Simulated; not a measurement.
A periodic structure is given below.

```xyz
6
Lattice="4.3912 0.0000 0.0000 0.0000 4.3912 0.0000 0.0000 0.0000 4.3912" Properties=species:S:1:pos:R:3 pbc="T T T"
Cu    1.0978    1.0978    1.0978
Cu    1.0978    3.2934    3.2934
Cu    3.2934    3.2934    1.0978
Cu    3.2934    1.0978    3.2934
O     0.0000    0.0000    0.0000
O     2.1956    2.1956    2.1956
```

Q: Work out the structure from the coordinates.

A: Formula: Cu$_{2}$O. It belongs to space group Pn-3m (No. 224) and has a primitive cubic lattice. Its structure type: cuprite (Cu₂O) type. Counting shared atoms by their share gives 4 Cu, 2 O, or 6 atoms. Each Cu atom is coordinated by two O in a linear arrangement at 1.90 Å. Around each O lie four Cu in a tetrahedral arrangement at 1.90 Å. The bonds build a three-dimensional framework.

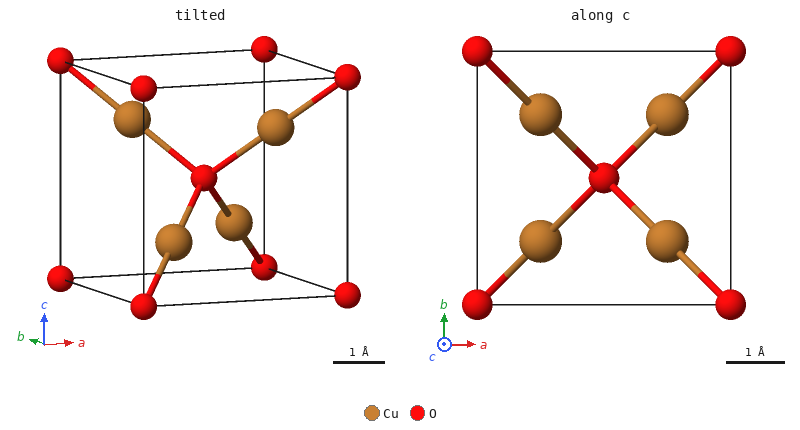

Ball-and-stick drawing of the structure, looking slightly off an axis and along the c axis. The edges of the conventional unit cell are marked. Colours: copper orange, oxygen red.

The initial geometry was a structure as deposited in the Crystallography Open Database. The cell was then strained or its atoms displaced on purpose. An electronic-structure calculation with the program was run on it.

At this level of theory the run's own cell isn't at rest (stretched, at -12 GPa), so its distances can differ from those at equilibrium, the more so the softer the solid.

The PBEsol single point behind this (6 atoms in its input) took 4.7 s of wall time on 2 threads of Arm Neoverse V1, with a peak memory of 0.41 GiB. Launch command: `dft run input.yaml --threads 2 --pin off --max-ram 5120MiB --backend cpu --events-out ev --progress --plain --runs-dir out`. The host was shared with other jobs. The program was a development build.
